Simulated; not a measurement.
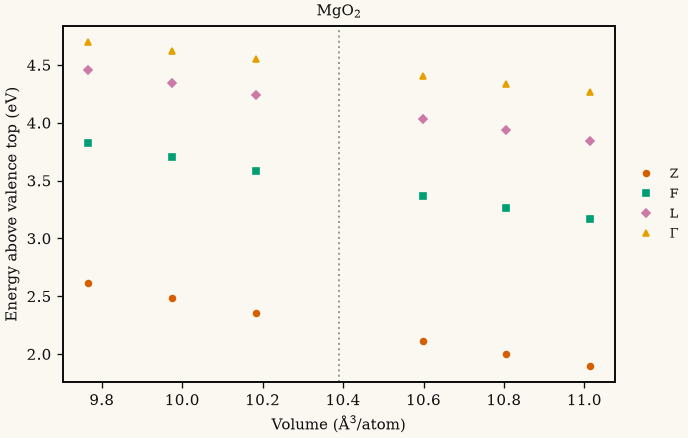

Lowest conduction level at each named k point, counted from the valence-band top at Z. In reduced coordinates of the cell that was run, Z is (0.5, 0.5, 0.5), F is (0.5, 0.5, 0) and L is (0.5, 0, 0). One run is left out (dotted line).

System: MgO2, space group R-3m (No. 166), 3 atoms in the primitive cell. The cell is scaled at fixed shape and fractional positions. At 10.39 Å³/atom, a = 3.210 Å, c = 10.482 Å (hexagonal axes). Method: PBEsol, built-in PAW, no spin polarisation, no spin-orbit coupling, 10×10×10 k mesh, 420 eV cutoff.

```
       volume  Z (eV)  F (eV)  L (eV)  Γ (eV)
 9.77 Å³/atom    2.62    3.82    4.46    4.70
 9.97 Å³/atom    2.48    3.70    4.35    4.62
10.18 Å³/atom    2.36    3.59    4.24    4.55
10.60 Å³/atom    2.11    3.37    4.04    4.40
10.81 Å³/atom    2.00    3.26    3.94    4.33
11.01 Å³/atom    1.90    3.17    3.85    4.26
```

> Estimate the values at 10.39 Å³/atom.

Fits through the other points against the logarithm of the volume give 2.24 eV at Z, 3.48 eV at F, 4.14 eV at L and 4.47 eV at Γ (straight lines). The run itself gives 2.23, 3.47, 4.14 and 4.48 eV, within 0.01 eV of the estimates.

The PAW data sets were made with another functional. LDA, GGA and most meta-GGA functionals understate gaps. The cell comes from a database of computed structures, and whether it is the stable form of this composition wasn't checked.

Wall times with 3 atoms in the input: PBEsol single point (6 runs), 1.9 to 2.7 s each; PBEsol band structure, 3.8 s. They ran on one thread of Intel Xeon at 2.3 GHz. Launch command: `dft run input.yaml --threads 1 --pin off --max-ram 3584MiB --backend cpu --events-out ev --progress --plain --runs-dir out`. Each time covers all that its run computed. The hosts were shared, so the times are rough. The program was a development build.
